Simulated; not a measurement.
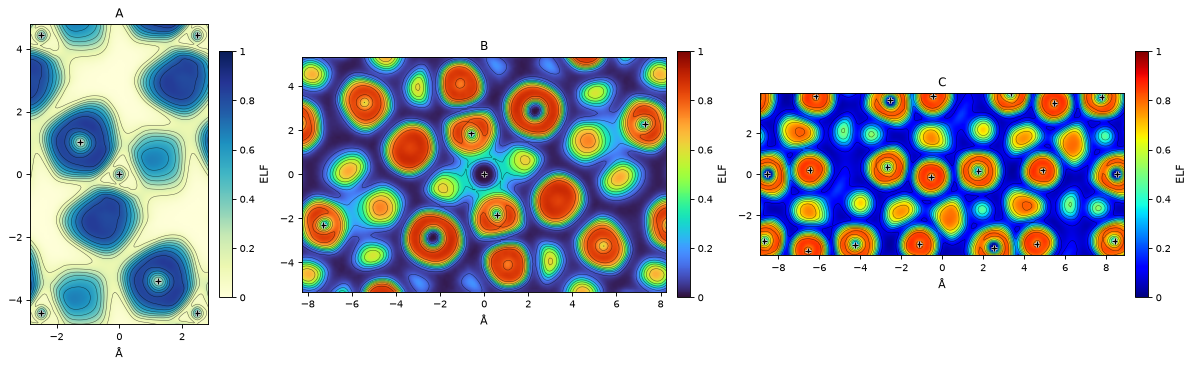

The ELF of 3 systems, each on a plane through atoms (crosses mark nuclei in the plane).

Level of theory: DFT PBEsol, scalar-relativistic, plane waves, PAW.

System 1: Ba2SrTeO6, the (111) plane of the conventional cell. Space group R-3; a cell that goes back to a database of computed crystals (as listed there, or changed since), not necessarily the ambient phase.

```xyz
30
Lattice="6.0940 0.0000 0.0000 -3.0470 5.2776 0.0000 0.0000 0.0000 14.6140" Properties=species:S:1:pos:R:3 pbc="T T T"
Ba    0.0000    0.0000    3.6873
Ba    3.0470    1.7592    8.5587
Ba    0.0000    3.5184   13.4300
Ba    3.0470    1.7592    1.1840
Ba    0.0000    3.5184    6.0553
Ba    0.0000    0.0000   10.9268
Sr    0.0000    0.0000    0.0000
Sr    3.0470    1.7592    4.8713
Sr    0.0000    3.5184    9.7427
Te    0.0000    3.5184    2.4357
Te    0.0000    0.0000    7.3070
Te    3.0470    1.7592   12.1783
O    -1.1762    4.5851    1.3161
O     4.9178    1.0667    6.1876
O     1.8708    2.8259   11.0589
O     1.5119    4.0037    1.3161
O     1.5118    0.4853    6.1876
O     4.5589    2.2444   11.0589
O    -0.3357    1.9664    1.3161
O     2.7114    3.7257    6.1876
O     2.7113    0.2073   11.0589
O     1.1762    2.4517    3.5552
O    -1.8708    4.2109    8.4265
O     4.2232    0.6925   13.2979
O     0.3357    5.0703    3.5552
O     0.3357    1.5519    8.4265
O     3.3827    3.3112   13.2979
O    -1.5119    3.0331    3.5552
O     1.5352    4.7923    8.4265
O     1.5351    1.2739   13.2979
```

System 2: Hf2N2O, the (111) plane of the conventional cell. Space group Cm; a cell that goes back to a database of computed crystals (as listed there, or changed since), not necessarily the ambient phase; computed pressure about −5 GPa in this cell.

```cif
data_structure
_symmetry_space_group_name_H-M 'P 1'
_symmetry_Int_Tables_number 1
_cell_length_a 13.6351
_cell_length_b 3.2716
_cell_length_c 8.1939
_cell_angle_alpha 90.000
_cell_angle_beta 100.100
_cell_angle_gamma 90.000
_cell_volume 359.85
loop_
_atom_site_label
_atom_site_type_symbol
_atom_site_fract_x
_atom_site_fract_y
_atom_site_fract_z
_atom_site_occupancy
Hf1 Hf 0.46959 0.50000 0.19980 1
Hf2 Hf 0.96959 0.00000 0.19980 1
Hf3 Hf 0.36155 0.00000 0.52601 1
Hf4 Hf 0.86155 0.50000 0.52601 1
Hf5 Hf 0.30464 0.00000 0.86658 1
Hf6 Hf 0.80464 0.50000 0.86658 1
Hf7 Hf 0.19444 0.50000 0.13154 1
Hf8 Hf 0.69444 0.00000 0.13154 1
Hf9 Hf 0.13579 0.50000 0.47998 1
Hf10 Hf 0.63579 0.00000 0.47998 1
Hf11 Hf 0.03534 0.00000 0.81322 1
Hf12 Hf 0.53534 0.50000 0.81322 1
N1 N 0.46416 0.00000 0.35133 1
N2 N 0.96416 0.50000 0.35133 1
N3 N 0.33020 0.50000 0.03516 1
N4 N 0.83020 0.00000 0.03516 1
N5 N 0.37842 0.50000 0.70924 1
N6 N 0.87842 0.00000 0.70924 1
N7 N 0.20458 0.00000 0.62097 1
N8 N 0.70458 0.50000 0.62097 1
N9 N 0.12547 0.00000 0.27298 1
N10 N 0.62547 0.50000 0.27298 1
N11 N 0.17297 0.00000 0.96346 1
N12 N 0.67297 0.50000 0.96346 1
O1 O 0.28546 0.50000 0.38063 1
O2 O 0.78546 0.00000 0.38063 1
O3 O 0.03464 0.50000 0.66149 1
O4 O 0.53464 0.00000 0.66149 1
O5 O 0.00275 0.50000 0.98762 1
O6 O 0.50275 0.00000 0.98762 1
```

System 3: SiO2, the (101) plane of the conventional cell. Space group I-42d.

```
Si O
1.0
     4.97999    0.00000    0.00000
     0.00000    4.97999    0.00000
     0.00000    0.00000    7.33726
Si O
4 8
Direct
  0.00000 0.00000 0.00000
  0.50000 0.50000 0.50000
  0.00000 0.50000 0.25000
  0.50000 0.00000 0.75000
  0.25000 0.59665 0.37500
  0.75000 0.09665 0.87500
  0.09665 0.25000 0.12500
  0.59665 0.75000 0.62500
  0.75000 0.40335 0.37500
  0.25000 0.90335 0.87500
  0.40335 0.25000 0.62500
  0.90335 0.75000 0.12500
```

Q: Match each panel to its system.

A: Panel A is system 3, SiO2: the plane holds Si and O. Si–O (1.62 Å): the ELF peaks at about 0.85 between the atoms, as expected for a shared but strongly polarised pair. Panel B is system 1, Ba2SrTeO6: the plane holds Te and O. Te–O (1.94 Å): the ELF peaks at about 0.75 in the valence shell of O, 0.6 Å from its nucleus, and is about 0.45 at the midpoint. Panel C is system 2, Hf2N2O: the plane holds Hf, N and O.

Wall times: PBEsol single point (15 atoms), 88 s on 4 threads; PBEsol cell relaxation (2 runs, 6 to 10 atoms), 2.2 to 2.9 min each on 1 to 2 threads. They ran on Arm Neoverse V1. Launch command of the longest: `dft run input.yaml --threads 1 --pin off --max-ram 2560MiB --backend cpu --events-out ev --progress --plain --runs-dir out`. This isn't a like-for-like benchmark. The hosts were shared with other jobs. The program was a development build.
